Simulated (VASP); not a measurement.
**MgS: optical-spectrum calculation (part 2 of 3)**

Continued. System: MgS (F-43m, 2 atoms in the cell). Method: Kohn-Sham DFT of a periodic cell, BLYP with D4, VASP PAW PBE potentials, recommended, release 54, no spin polarisation (VASP 6.6.1); cutoff 520 eV, 8×8×8 k-mesh, Gaussian smearing of 0.1 eV. The structure derives from a Materials Project entry.

Geometry of the input (Å; fractional positions):
```
0.0000  2.8331  2.8331
2.8331  0.0000  2.8331
2.8331  2.8331  0.0000
S  0.2500  0.2500  0.2500
Mg 0.0000  0.0000  0.0000
```

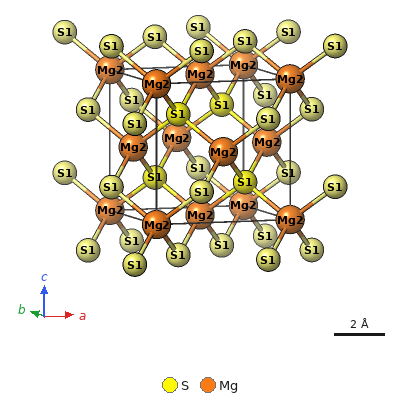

Fig. 1: The input geometry (ball-and-stick view of the cell 4 times as large as that of the calculation, set on its symmetry axes, seen slightly off an axis; neighbours outside the cell are drawn fainter; atoms are numbered from 1 in the order of the input).

**Parts of OUTCAR, continued**
```
 -----------------------------------------------------------------------------------
      1.41656      1.41656      1.41656         0.000000      0.000000      0.000000
      0.00000      0.00000      0.00000        -0.000000     -0.000000     -0.000000
 -----------------------------------------------------------------------------------
    total drift:                               -0.000001     -0.000001     -0.000001

  FREE ENERGIE OF THE ION-ELECTRON SYSTEM (eV)
  ---------------------------------------------------
  free  energy   TOTEN  =        -8.5208201051 eV

  energy  without entropy=       -8.5208201051  energy(sigma->0) =       -8.52082011

 electrical conductivity sigma (Mega S m-1) (frequency dependency in vasprun.xml)
  --------------------------------------------------------------------------------------
       0.000       0.000      -0.000
       0.000       0.000       0.000
       0.000       0.000       0.000

  frequency dependent IMAGINARY DIELECTRIC FUNCTION (independent particle, no local field effects) density-density
     E(ev)      X         Y         Z        XY        YZ        ZX
  --------------------------------------------------------------------------------------------------------------
     0.00000     0.00000     0.00000     0.00000     0.00000     0.00000     0.00000
     0.79271     0.01199     0.01199     0.01199    -0.00000    -0.00000    -0.00000
     1.58541     0.02691     0.02691     0.02691    -0.00000    -0.00000    -0.00000
     2.37812     0.05074     0.05074     0.05074    -0.00000    -0.00000    -0.00000
     3.17082     0.12078     0.12078     0.12078    -0.00000    -0.00000    -0.00000
     3.96353     0.39216     0.39216     0.39216    -0.00000     0.00000    -0.00000
     4.75623     1.21233     1.21233     1.21233    -0.00000    -0.00000     0.00000
     5.54894     6.40461     6.40461     6.40461    -0.00000    -0.00000    -0.00000
     6.34164     7.82027     7.82027     7.82027    -0.00000    -0.00000     0.00000
     7.13435     6.39760     6.39760     6.39760    -0.00000     0.00000    -0.00000
     7.92705     6.85218     6.85218     6.85218     0.00000    -0.00000     0.00000
     8.71976     5.15057     5.15057     5.15057     0.00000    -0.00000    -0.00000
     9.51246     3.61279     3.61279     3.61279     0.00000     0.00000    -0.00000
    10.30517     2.61785     2.61785     2.61785    -0.00000     0.00000    -0.00000
    11.09787     1.19409     1.19409     1.19409     0.00000     0.00000    -0.00000
    11.89058     1.13821     1.13821     1.13821    -0.00000     0.00000     0.00000
    12.68328     0.69489     0.69489     0.69489    -0.00000     0.00000     0.00000
    13.47599     0.60882     0.60882     0.60882    -0.00000     0.00000    -0.00000
    14.26869     0.60023     0.60023     0.60023    -0.00000    -0.00000     0.00000
    15.06140     0.43990     0.43990     0.43990    -0.00000    -0.00000    -0.00000
    15.85410     0.42675     0.42675     0.42675    -0.00000    -0.00000     0.00000
    16.64681     0.53588     0.53588     0.53588    -0.00000     0.00000    -0.00000
    17.43951     0.29274     0.29274     0.29274     0.00000     0.00000    -0.00000
    18.23222     0.15098     0.15098     0.15098    -0.00000     0.00000    -0.00000
    19.02492     0.22550     0.22550     0.22550    -0.00000    -0.00000    -0.00000
    19.81763     0.15701     0.15701     0.15701    -0.00000    -0.00000    -0.00000
    20.61033     0.16704     0.16704     0.16704    -0.00000     0.00000    -0.00000
    21.40304     0.10230     0.10230     0.10230    -0.00000     0.00000    -0.00000
    22.19574     0.08490     0.08490     0.08490    -0.00000     0.00000    -0.00000
    22.98845     0.09594     0.09594     0.09594    -0.00000     0.00000    -0.00000
    23.78115     0.06857     0.06857     0.06857    -0.00000    -0.00000    -0.00000
    24.57386     0.08084     0.08084     0.08084     0.00000    -0.00000    -0.00000
    25.36656     0.04653     0.04653     0.04653    -0.00000     0.00000    -0.00000
    26.15927     0.03626     0.03626     0.03626    -0.00000    -0.00000    -0.00000
    26.95197     0.04081     0.04081     0.04081    -0.00000    -0.00000    -0.00000
    27.74468     0.03657     0.03657     0.03657    -0.00000     0.00000    -0.00000
    28.53738     0.02346     0.02346     0.02346    -0.00000    -0.00000    -0.00000
    29.33009     0.02571     0.02571     0.02571    -0.00000    -0.00000    -0.00000
    30.12279     0.01945     0.01945     0.01945    -0.00000    -0.00000    -0.00000
    30.91550     0.01669     0.01669     0.01669    -0.00000     0.00000    -0.00000
    31.70820     0.02139     0.02139     0.02139    -0.00000     0.00000    -0.00000
    32.50091     0.01468     0.01468     0.01468    -0.00000     0.00000    -0.00000
    33.29361     0.01194     0.01194     0.01194    -0.00000    -0.00000    -0.00000
    34.08632     0.01096     0.01096     0.01096    -0.00000     0.00000    -0.00000
    34.87902     0.01190     0.01190     0.01190    -0.00000     0.00000    -0.00000
    35.67173     0.00834     0.00834     0.00834    -0.00000     0.00000    -0.00000
    36.46443     0.01022     0.01022     0.01022    -0.00000     0.00000    -0.00000
    37.25714     0.00815     0.00815     0.00815    -0.00000     0.00000    -0.00000
    38.04984     0.01506     0.01506     0.01506    -0.00000     0.00000    -0.00000
    38.84255     0.01047     0.01047     0.01047    -0.00000     0.00000    -0.00000
    39.63525     0.01056     0.01056     0.01056    -0.00000     0.00000    -0.00000
    40.42796     0.00980     0.00980     0.00980    -0.00000     0.00000    -0.00000
    41.22066     0.01019     0.01019     0.01019    -0.00000     0.00000    -0.00000
    42.01337     0.00859     0.00859     0.00859    -0.00000     0.00000    -0.00000
    42.80607     0.00733     0.00733     0.00733    -0.00000     0.00000    -0.00000
    43.59878     0.00662     0.00662     0.00662    -0.00000     0.00000    -0.00000
    44.39148     0.00599     0.00599     0.00599    -0.00000     0.00000    -0.00000
    45.18419     0.00513     0.00513     0.00513    -0.00000     0.00000    -0.00000
    45.97689     0.00512     0.00512     0.00512    -0.00000     0.00000    -0.00000
    46.76960     0.00652     0.00652     0.00652    -0.00000     0.00000    -0.00000
    47.56230     0.00692     0.00692     0.00692    -0.00000     0.00000    -0.00000
    48.35501     0.00812     0.00812     0.00812    -0.00000    -0.00000    -0.00000
    49.14771     0.00666     0.00666     0.00666    -0.00000     0.00000    -0.00000
    49.94042     0.00808     0.00808     0.00808    -0.00000     0.00000    -0.00000
    50.73312     0.00810     0.00810     0.00810    -0.00000     0.00000    -0.00000
    51.52583     0.00604     0.00604     0.00604    -0.00000     0.00000    -0.00000
    52.31853     0.00451     0.00451     0.00451    -0.00000    -0.00000    -0.00000
    53.11124     0.00637     0.00637     0.00637    -0.00000     0.00000    -0.00000
    53.90394     0.00346     0.00346     0.00346    -0.00000    -0.00000    -0.00000
    54.69665     0.00394     0.00394     0.00394    -0.00000     0.00000    -0.00000
    55.48935     0.00293     0.00293     0.00293    -0.00000     0.00000    -0.00000
    56.28206     0.00305     0.00305     0.00305    -0.00000    -0.00000    -0.00000
    57.07476     0.00263     0.00263     0.00263    -0.00000     0.00000    -0.00000
    57.86747     0.00302     0.00302     0.00302    -0.00000     0.00000    -0.00000
    58.66017     0.00372     0.00372     0.00372    -0.00000     0.00000    -0.00000
    59.45288     0.00211     0.00211     0.00211    -0.00000     0.00000    -0.00000
    60.24558     0.00304     0.00304     0.00304    -0.00000     0.00000    -0.00000
    61.03829     0.00178     0.00178     0.00178    -0.00000    -0.00000    -0.00000
    61.83099     0.00263     0.00263     0.00263    -0.00000     0.00000    -0.00000
    62.62370     0.00214     0.00214     0.00214    -0.00000     0.00000    -0.00000
    63.41640     0.00170     0.00170     0.00170    -0.00000    -0.00000    -0.00000
    64.20911     0.00047     0.00047     0.00047    -0.00000     0.00000    -0.00000
    65.00181     0.00038     0.00038     0.00038    -0.00000     0.00000    -0.00000
    65.79452     0.00020     0.00020     0.00020    -0.00000     0.00000    -0.00000
    66.58722     0.00018     0.00018     0.00018    -0.00000     0.00000    -0.00000
    67.37993     0.00017     0.00017     0.00017    -0.00000     0.00000    -0.00000
    68.17263     0.00016     0.00016     0.00016    -0.00000     0.00000    -0.00000
    68.96534     0.00015     0.00015     0.00015    -0.00000     0.00000    -0.00000
    69.75804     0.00015     0.00015     0.00015    -0.00000     0.00000    -0.00000
    70.55075     0.00014     0.00014     0.00014    -0.00000     0.00000    -0.00000
    71.34345     0.00014     0.00014     0.00014    -0.00000     0.00000    -0.00000
    72.13616     0.00013     0.00013     0.00013    -0.00000     0.00000    -0.00000
    72.92886     0.00013     0.00013     0.00013    -0.00000     0.00000    -0.00000
    73.72157     0.00012     0.00012     0.00012    -0.00000     0.00000    -0.00000
    74.51427     0.00012     0.00012     0.00012    -0.00000     0.00000    -0.00000
    75.30698     0.00011     0.00011     0.00011    -0.00000     0.00000    -0.00000
    76.09968     0.00011     0.00011     0.00011    -0.00000     0.00000    -0.00000
    76.89239     0.00010     0.00010     0.00010    -0.00000     0.00000    -0.00000
    77.68509     0.00010     0.00010     0.00010    -0.00000     0.00000    -0.00000
    78.47780     0.00010     0.00010     0.00010    -0.00000     0.00000    -0.00000

  frequency dependent      REAL DIELECTRIC FUNCTION (independent particle, no local field effects) density-density
     E(ev)        X           Y           Z          XY          YZ          ZX
  --------------------------------------------------------------------------------------------------------------
     0.00000     4.33513     4.33513     4.33513    -0.00000    -0.00000    -0.00000
     0.79271     4.38178     4.38178     4.38178    -0.00000    -0.00000    -0.00000
     1.58541     4.53255     4.53255     4.53255    -0.00000    -0.00000    -0.00000
     2.37812     4.83003     4.83003     4.83003    -0.00000    -0.00000    -0.00000
     3.17082     5.42625     5.42625     5.42625    -0.00000    -0.00000    -0.00000
     3.96353     6.45753     6.45753     6.45753    -0.00000    -0.00000    -0.00000
     4.75623     7.35643     7.35643     7.35643    -0.00000    -0.00000     0.00000
     5.54894     7.46546     7.46546     7.46546    -0.00000     0.00000    -0.00000
     6.34164     2.21601     2.21601     2.21601     0.00000    -0.00000     0.00000
     7.13435     4.82401     4.82401     4.82401    -0.00000     0.00000    -0.00000
     7.92705    -0.42613    -0.42613    -0.42613     0.00000     0.00000     0.00000
     8.71976    -2.33907    -2.33907    -2.33907     0.00000     0.00000    -0.00000
     9.51246    -1.36371    -1.36371    -1.36371     0.00000     0.00000     0.00000
    10.30517    -2.09169    -2.09169    -2.09169     0.00000     0.00000     0.00000
    11.09787    -1.24476    -1.24476    -1.24476     0.00000     0.00000     0.00000
    11.89058    -0.98485    -0.98485    -0.98485    -0.00000    -0.00000     0.00000
    12.68328    -0.64845    -0.64845    -0.64845     0.00000     0.00000    -0.00000
    13.47599    -0.38373    -0.38373    -0.38373     0.00000     0.00000    -0.00000
    14.26869    -0.30172    -0.30172    -0.30172     0.00000     0.00000     0.00000
    15.06140    -0.07453    -0.07453    -0.07453     0.00000    -0.00000     0.00000
    15.85410     0.04606     0.04606     0.04606     0.00000    -0.00000     0.00000
    16.64681     0.00191     0.00191     0.00191     0.00000     0.00000    -0.00000
    17.43951     0.04002     0.04002     0.04002     0.00000     0.00000    -0.00000
    18.23222     0.10396     0.10396     0.10396     0.00000     0.00000    -0.00000
    19.02492     0.24771     0.24771     0.24771     0.00000     0.00000     0.00000
    19.81763     0.31944     0.31944     0.31944     0.00000     0.00000     0.00000
    20.61033     0.34790     0.34790     0.34790     0.00000     0.00000     0.00000
    21.40304     0.40572     0.40572     0.40572     0.00000     0.00000    -0.00000
    22.19574     0.44482     0.44482     0.44482     0.00000     0.00000    -0.00000
    22.98845     0.49261     0.49261     0.49261     0.00000     0.00000    -0.00000
    23.78115     0.54331     0.54331     0.54331     0.00000     0.00000     0.00000
    24.57386     0.53694     0.53694     0.53694     0.00000     0.00000     0.00000
    25.36656     0.58840     0.58840     0.58840     0.00000     0.00000     0.00000
    26.15927     0.62614     0.62614     0.62614     0.00000     0.00000    -0.00000
    26.95197     0.65196     0.65196     0.65196     0.00000     0.00000     0.00000
    27.74468     0.66438     0.66438     0.66438     0.00000     0.00000     0.00000
    28.53738     0.68517     0.68517     0.68517     0.00000     0.00000     0.00000
    29.33009     0.71167     0.71167     0.71167     0.00000     0.00000     0.00000
    30.12279     0.72289     0.72289     0.72289     0.00000     0.00000     0.00000
    30.91550     0.73731     0.73731     0.73731     0.00000     0.00000     0.00000
    31.70820     0.75427     0.75427     0.75427     0.00000     0.00000     0.00000
    32.50091     0.76924     0.76924     0.76924     0.00000     0.00000     0.00000
    33.29361     0.78558     0.78558     0.78558     0.00000     0.00000     0.00000
    34.08632     0.79480     0.79480     0.79480     0.00000     0.00000     0.00000
    34.87902     0.80409     0.80409     0.80409     0.00000     0.00000     0.00000
    35.67173     0.81304     0.81304     0.81304     0.00000     0.00000     0.00000
    36.46443     0.82793     0.82793     0.82793     0.00000     0.00000     0.00000
    37.25714     0.83350     0.83350     0.83350     0.00000     0.00000     0.00000
    38.04984     0.84155     0.84155     0.84155     0.00000     0.00000     0.00000
    38.84255     0.84310     0.84310     0.84310     0.00000     0.00000     0.00000
    39.63525     0.85287     0.85287     0.85287     0.00000     0.00000     0.00000
    40.42796     0.85700     0.85700     0.85700     0.00000     0.00000     0.00000
    41.22066     0.86305     0.86305     0.86305     0.00000     0.00000     0.00000
    42.01337     0.86786     0.86786     0.86786     0.00000     0.00000     0.00000
    42.80607     0.87183     0.87183     0.87183     0.00000     0.00000     0.00000
    43.59878     0.87744     0.87744     0.87744     0.00000     0.00000     0.00000
    44.39148     0.88173     0.88173     0.88173     0.00000     0.00000     0.00000
    45.18419     0.88688     0.88688     0.88688     0.00000     0.00000     0.00000
    45.97689     0.89282     0.89282     0.89282     0.00000     0.00000     0.00000
    46.76960     0.89709     0.89709     0.89709     0.00000     0.00000     0.00000
    47.56230     0.89850     0.89850     0.89850     0.00000     0.00000    -0.00000
    48.35501     0.90263     0.90263     0.90263     0.00000     0.00000     0.00000
    49.14771     0.90518     0.90518     0.90518     0.00000     0.00000     0.00000
    49.94042     0.90793     0.90793     0.90793     0.00000     0.00000     0.00000
    50.73312     0.90859     0.90859     0.90859     0.00000     0.00000     0.00000
    51.52583     0.91104     0.91104     0.91104     0.00000     0.00000     0.00000
    52.31853     0.91360     0.91360     0.91360     0.00000     0.00000     0.00000
    53.11124     0.91632     0.91632     0.91632     0.00000     0.00000     0.00000
    53.90394     0.91839     0.91839     0.91839     0.00000     0.00000     0.00000
    54.69665     0.92080     0.92080     0.92080     0.00000     0.00000     0.00000
    55.48935     0.92257     0.92257     0.92257     0.00000     0.00000     0.00000
    56.28206     0.92665     0.92665     0.92665     0.00000     0.00000     0.00000
    57.07476     0.92837     0.92837     0.92837     0.00000     0.00000     0.00000
    57.86747     0.93002     0.93002     0.93002     0.00000     0.00000     0.00000
    58.66017     0.93141     0.93141     0.93141     0.00000     0.00000     0.00000
    59.45288     0.93295     0.93295     0.93295     0.00000     0.00000     0.00000
    60.24558     0.93608     0.93608     0.93608     0.00000     0.00000     0.00000
    61.03829     0.93631     0.93631     0.93631     0.00000     0.00000     0.00000
    61.83099     0.93879     0.93879     0.93879     0.00000     0.00000     0.00000
    62.62370     0.94010     0.94010     0.94010     0.00000     0.00000     0.00000
    63.41640     0.94118     0.94118     0.94118     0.00000     0.00000     0.00000
    64.20911     0.94223     0.94223     0.94223     0.00000     0.00000     0.00000
    65.00181     0.94437     0.94437     0.94437     0.00000     0.00000     0.00000
    65.79452     0.94601     0.94601     0.94601     0.00000     0.00000     0.00000
    66.58722     0.94753     0.94753     0.94753     0.00000     0.00000     0.00000
    67.37993     0.94894     0.94894     0.94894     0.00000     0.00000     0.00000
    68.17263     0.95027     0.95027     0.95027     0.00000     0.00000     0.00000
    68.96534     0.95152     0.95152     0.95152     0.00000     0.00000     0.00000
    69.75804     0.95272     0.95272     0.95272     0.00000     0.00000     0.00000
    70.55075     0.95387     0.95387     0.95387     0.00000     0.00000     0.00000
    71.34345     0.95497     0.95497     0.95497     0.00000     0.00000     0.00000
    72.13616     0.95603     0.95603     0.95603     0.00000     0.00000     0.00000
    72.92886     0.95704     0.95704     0.95704     0.00000     0.00000     0.00000
    73.72157     0.95802     0.95802     0.95802     0.00000     0.00000     0.00000
    74.51427     0.95896     0.95896     0.95896     0.00000     0.00000     0.00000
    75.30698     0.95987     0.95987     0.95987     0.00000     0.00000     0.00000
    76.09968     0.96075     0.96075     0.96075     0.00000     0.00000     0.00000
    76.89239     0.96159     0.96159     0.96159     0.00000     0.00000     0.00000
    77.68509     0.96241     0.96241     0.96241     0.00000     0.00000     0.00000
    78.47780     0.96320     0.96320     0.96320     0.00000     0.00000     0.00000
```

Launch command: `mpirun -np 1 vasp_std > vasp.out`.
